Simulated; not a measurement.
## Band-structure calculation of NiSi

System: NiSi (Pmmn, 4 atoms in the cell).
Method: DFT PBEsol, scalar-relativistic, plane waves, PAW, no spin polarisation.

The structure derives from a Materials Project entry. Figures and captions count atoms from 1; the log counts them from 0 in places.

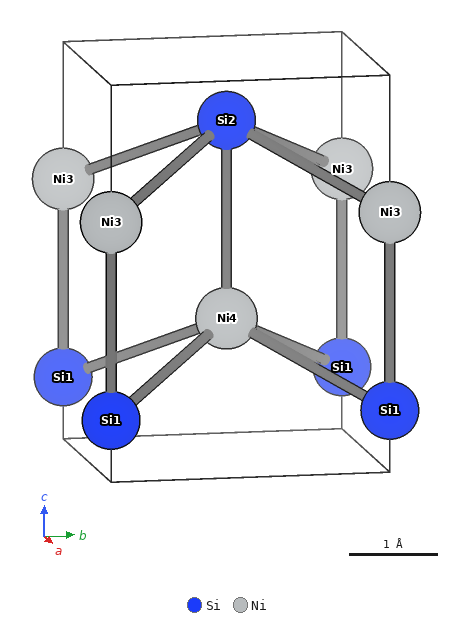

Figure 1. The structure as given in the input (ball-and-stick view of the cell of the calculation, seen slightly off an axis; atoms are numbered from 1 in the order of the input). Near neighbours in the crystal (not all of them lie inside the picture): Si has 6 Ni at 2.30 to 2.31 Å; Ni has 6 Si at 2.30 to 2.31 Å.

## Summary

```tsv
quantity	value
outcome	converged
space group (tolerance 0.01 Å)	Pmmn (59)
electrons treated	44
free energy	−12854.9528 eV
Fermi energy	17.864 eV
gap on the k-point mesh	none (metallic)
pressure	17.70 GPa
largest force (length of the vector)	under 0.001 eV/Å
hardware	2 threads of Arm Neoverse V2, 24 GiB of memory available, shared host
wall time	14 s (CPU time 28 s)
peak memory	0.61 GiB
```

Results are sensitive to the k-point mesh. The run has no spin polarisation, so a magnetic state may lie lower. The cell is under a pressure of 17.7 GPa at this level, so it is not at its volume of zero pressure.

## Input
```yaml
crystal:
  lattice:
    - [2.7965339711, 0.0, 0.0]
    - [0.0, 3.2401736273, 0.0]
    - [0.0, 0.0, 4.60178682]
  atoms:
    - { symbol: Si, position: [0.0, 0.0, 0.1557915545] }
    - { symbol: Si, position: [0.5, 0.5, 0.8442084455] }
    - { symbol: Ni, position: [0.0, 0.0, 0.6545253256] }
    - { symbol: Ni, position: [0.5, 0.5, 0.3454746744] }
basis:
  ecutwfc: 420
kpoints:
  mp_grid: { grid: [16, 14, 10] }
  band_path:
    path:
      - [[0.0, 0.0, 0.0], [0.5, 0.0, 0.0], [0.5, 0.5, 0.0], [0.0, 0.5, 0.0], [0.0, 0.0, 0.0], [0.0, 0.0, 0.5], [0.5, 0.0, 0.5], [0.5, 0.5, 0.5], [0.0, 0.5, 0.5], [0.0, 0.0, 0.5]]
      - [[0.5, 0.0, 0.0], [0.5, 0.0, 0.5]]
      - [[0.0, 0.5, 0.0], [0.0, 0.5, 0.5]]
      - [[0.5, 0.5, 0.0], [0.5, 0.5, 0.5]]
    npoints: 12
hamiltonian:
  xc: pbesol
scf:
  occupations: { method: fermi_dirac, width: 0.1 }
  n_extra_bands: 6
output:
  forces: true
  stress: true
  eigenvalues: true
```

Launch command:
```bash
dft run input.yaml --threads 2 --pin off --max-ram 5120MiB --backend cpu --events-out ev --progress --plain --runs-dir out
```

## Log
```
scf.n_extra_bands = 6 over 22 filled bands (N_el = 44.0): the run solves 28 bands
Engine: dft, aarch64-unknown-linux-gnu
Pseudopotentials: kind: paw
Pseudopotential: Si, paw, valence charge 4, recommended cutoff 420 eV (normal), Si.paw
Pseudopotential: Ni, paw, valence charge 18, recommended cutoff 420 eV (normal), Ni.paw
Functional definition: PBEsol
  exchange = pbesol_x
  correlation = pbesol_c
Crystal: 4 atoms, lattice volume = 41.698 Å³
Basis set: ecut = 420 eV, 813 PW (Γ), exchange–correlation on 40×48×64 points (8 copies of the dense FFT grid, shifted against one another)
Bands: 28, of which v1, the nominal top of the filled ones, is band 22 counted from 1 (21 counted from 0)
Symmetry: 8 space group operations
Space group: Pmmn (ITA 59), of the structure as read, at distance tolerance 3.5e-5 Å
k-points: 432 of 2240
Non-local potential: Si, projectors of the file, l = 0: 2, l = 1: 2, l = 2: 2
Non-local potential: Ni, projectors of the file, l = 0: 3, l = 1: 2, l = 2: 3, l = 3: 1
PAW form: soft (Blöchl's): semilocal exchange-correlation on the pseudo side does not see the compensation charge
PAW frozen core: Si, regenerated for the run's functional, and the local potential with it (the file was generated under x = pbe(κ = 0.804, μ = 0.2195149727645171), c = pbe(β = 0.06672455060314922))
PAW frozen core: Ni, regenerated for the run's functional, and the local potential with it (the file was generated under x = pbe(κ = 0.804, μ = 0.2195149727645171), c = pbe(β = 0.06672455060314922))
PAW one-centre angular grid: Si, 110 points (default); XC on 64 Gauss nodes
PAW one-centre angular grid: Ni, 590 points (default); XC on 64 Gauss nodes
Initial density: superposition of atomic densities (neutral atoms: chi_scale 0, normalization atom), corrected by the library's trained network
Initial wavefunctions: pseudopotential atomic-orbital guess
Functional: x = pbesol(κ = 0.804, μ = 0.12345679012345678), c = pbesol(β = 0.046)
SCF iter   1: F=—  HF=-12854.960903 eV  |F-HF|=—  |Δ(HF+E_count)|=         —  Δρ=1.30e-2  dr2=3.37e-2  ethr=1.77e-3  ⟨swp⟩=5.3  Hψ=50839  notcnv=0
preconditioner: auto → Kerker (q_TF=auto, 2.753 Å⁻¹)  [metal: Δε(μ)=0.008 eV  Ē_g=8.809 eV  σ=0.100 eV  W_gap=0.02  n_scr=16 (ndim 8)  ℏωp=30.4 eV  f_vac=0.000  D(μ)=0.93/eV (n_scr^D=4)]
SCF iter   2: F=—  HF=-12854.953938 eV  |F-HF|=—  |Δ(HF+E_count)|=   6.96e-3  Δρ=3.50e-3  dr2=4.03e-3  ethr=7.65e-5  ⟨swp⟩=2.5  Hψ=25055  notcnv=0  defer=74
SCF iter   3: F=—  HF=-12854.953146 eV  |F-HF|=—  |Δ(HF+E_count)|=   7.92e-4  Δρ=1.24e-3  dr2=1.04e-3  ethr=9.15e-6  ⟨swp⟩=1.3  Hψ=13655  notcnv=0  defer=74
SCF iter   4: F=—  HF=-12854.952843 eV  |F-HF|=—  |Δ(HF+E_count)|=   3.03e-4  Δρ=2.83e-4  dr2=5.34e-5  ethr=2.36e-6  ⟨swp⟩=2.1  Hψ=16176  notcnv=0  defer=74
SCF iter   5: F=—  HF=-12854.952824 eV  |F-HF|=—  |Δ(HF+E_count)|=   1.92e-5  Δρ=1.03e-4  dr2=5.81e-6  ethr=1.21e-7  ⟨swp⟩=2.4  Hψ=17568  notcnv=0  defer=74
SCF iter   6: F=—  HF=-12854.952823 eV  |F-HF|=—  |Δ(HF+E_count)|=   7.19e-7  Δρ=1.85e-5  dr2=8.43e-8  ethr=2.27e-10  ⟨swp⟩=5.5  Hψ=59215  notcnv=0
SCF iter   7: F=-12854.952823 eV  HF=-12854.952823 eV  |F-HF|=4.57e-9  |Δ(HF+E_count)|=   7.61e-9  Δρ=5.80e-6  dr2=1.15e-8  ethr=1.92e-10  ⟨swp⟩=4.1  Hψ=39777  notcnv=0
SCF 1 converged in 7 iterations: F = -12854.952823 eV  dr2 = 1.15e-8
  greatest PAW one-centre occupation: 1.001 electrons in one spin orbital (limit 2), on the Ni atom at site 3 (counted from 0), in its partial waves of l = 1
```

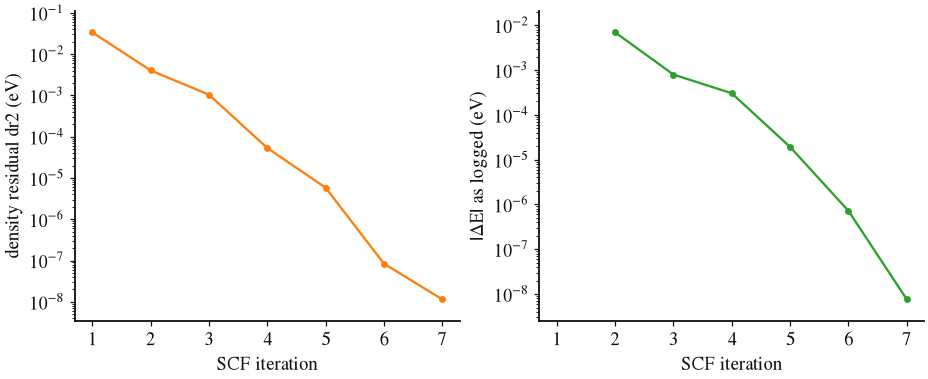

Figure 2. Convergence of the self-consistent field: density residual dr2 and size of the energy change against the SCF iteration. The residual falls at every step.

```
NSCF: frozen V_eff on 148 k-points
SCF converged after 7 iterations
Free energy (F): -12854.952823 eV
Harris-Foulkes:  -12854.952823 eV  (|F-HF|=4.57e-9)
Internal energy: -12854.921588 eV  (E = F + TS)
E sigma→0 (E₀):  -12854.937206 eV
Entropy (-TS):   -0.031235 eV (-7.809 meV/atom)
Fermi energy:    17.863570 eV
--- Per-component energies (eV) ---
  E_band       = -532.191410
  E_kinetic    = 667.886917
  E_local      = -8684.481884  (includes V_loc(G=0)·N_el)
  E_nonlocal   = 1322.935828
  E_hartree    = 3770.027932
  E_xc         = -287.992725
  E_vxc        = -325.074805  (∫ρ·V_xc dr)
  E_paw        = -4188.573876  (= ΣΔE_a)
  E_vpaw       = -1053.513371  (= ΣTr[D̂ρ^β])
  E_aug_tail   = 0.000990  (compensation charges beyond the density's cutoff)
  E_ewald      = -5455.182468
  E_core_change = 0.457699  (= ΣΔE_core)
  E_smearing   = -0.031235  (= −TS)
  E_closure    = -0.000000  (closes the sum)
  Σ components = -12854.952823   (vs F -12854.952823, Δ=0.00e0)
--- Forces (eV/Å), atoms counted from 1 ---
  atom   1  Si     0.00000000     0.00000000    -0.00000206
  atom   2  Si     0.00000000    -0.00000000     0.00000206
  atom   3  Ni     0.00000000    -0.00000000     0.00008238
  atom   4  Ni     0.00000000     0.00000000    -0.00008238
  max |Σ_I F_I| component: 0.00e0 eV/Å
--- Stress (GPa, compression-positive) ---
       17.699890       0.000000      -0.000000
        0.000000      17.699468       0.000000
       -0.000000       0.000000      17.700424
  P = ⅓ Tr σ = 17.6999 GPa (176.999 kbar)
--- Band table (eV; the first three rows and the last of 432) ---
  k-point 0: bands = ["-86.0569", "-86.0418", "-46.7466", "-46.7058", "-46.6459", "-46.5874", "-46.4958", "-46.4561", "2.9196", "8.9855", "10.5304", "13.0127", "13.5337", "14.6650", "14.7313", "14.7317", "14.7814", "14.8049", "15.4032", "15.7118", "15.7430", "16.0954", "19.9791", "20.4075", "23.1935", "24.3659", "25.4718", "26.0193"]
  k-point 1: bands = ["-86.0569", "-86.0418", "-46.7466", "-46.7059", "-46.6459", "-46.5874", "-46.4958", "-46.4561", "2.9764", "8.5882", "10.7980", "13.0413", "13.5119", "14.7237", "14.7255", "14.7352", "14.7391", "14.7822", "15.3714", "15.7073", "15.8989", "16.2899", "20.0861", "20.3787", "22.7273", "24.3339", "25.4927", "25.9624"]
  k-point 2: bands = ["-86.0569", "-86.0418", "-46.7465", "-46.7061", "-46.6458", "-46.5875", "-46.4958", "-46.4561", "3.1394", "7.8384", "11.2014", "13.1122", "13.4538", "14.5789", "14.6734", "14.7458", "14.7621", "14.8710", "15.2872", "15.6955", "16.4874", "16.7665", "20.3048", "20.3895", "21.8287", "24.2315", "24.7273", "25.3091"]
  k-point 431: bands = ["-86.0469", "-86.0469", "-46.7233", "-46.7233", "-46.6276", "-46.6276", "-46.5001", "-46.5001", "10.2517", "10.2517", "10.4105", "10.4105", "12.5357", "12.5357", "13.7507", "13.7507", "14.6875", "14.6875", "15.4740", "15.4740", "16.4017", "16.4017", "17.4070", "17.4070", "19.2862", "19.2862", "25.9150", "25.9150"]
```

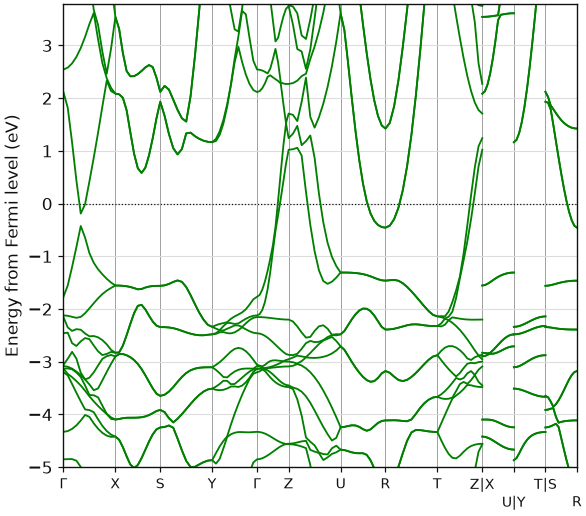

Figure 3. Band structure along Γ–X–S–Y–Γ–Z–U–R–T–Z|X–U|Y–T|S–R, with energies from the Fermi level. Bands cross the Fermi level: a metal at this level of theory.
